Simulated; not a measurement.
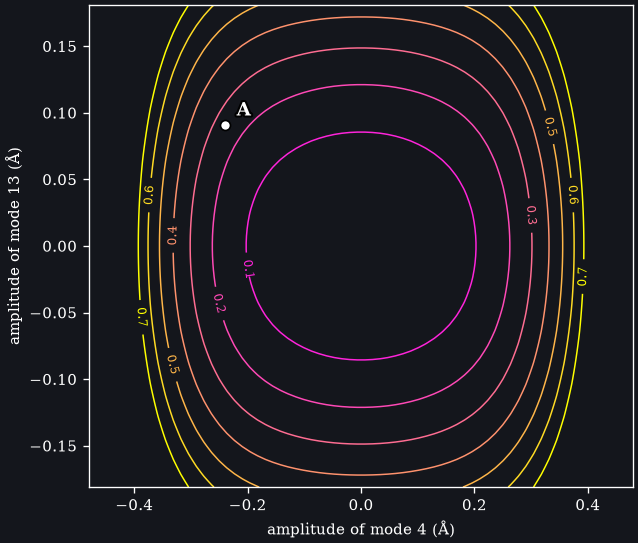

Cu₂O (Pn-3m, No. 224; 6 atoms in the cell). The energy is mapped over two normal modes frozen in (zone-centre modes of the 6-atom cell of this scan). Coordinates scanned: (1) amplitude of mode 4 (65 cm⁻¹), largest displacement; (2) amplitude of mode 13 (482 cm⁻¹), largest displacement. Nothing is relaxed (the cell and all other modes fixed). Grid: 9 × 9 points; 41 points were computed and 40 follow by symmetry. Points are written as (first, second). All energies are given in eV per cell relative to the lowest grid point. The band gap closes in part of the range. Level of theory: DFT PBE+U, scalar-relativistic, plane waves, PAW. Settings: cutoff 520 eV, k-mesh 6×6×6, gaussian smearing 0.05 eV, U_eff Cu 4 eV, no spin polarisation.

The picture shows contour lines labelled in eV (none above 0.7), the point A. Between grid points the surface is interpolated.

Is A at rest? If not, where is it pushed?

Answer. A, at (−0.24 Å, 0.090 Å), is not a stationary point. The computed force is 1.6 eV for each Å towards larger values of the first coordinate and 2.3 eV for each Å towards smaller values of the second coordinate.

PAW datasets: the set soft_1.

Run time: the run behind this (6 atoms in its input) took 22 min of wall time on 4 threads of Arm Neoverse N1. Launch command: `dft run input.yaml --threads 4 --pin off --max-ram 8192MiB --backend cpu --events-out ev --progress --plain --runs-dir out`. The host was shared, and the program was a development build.
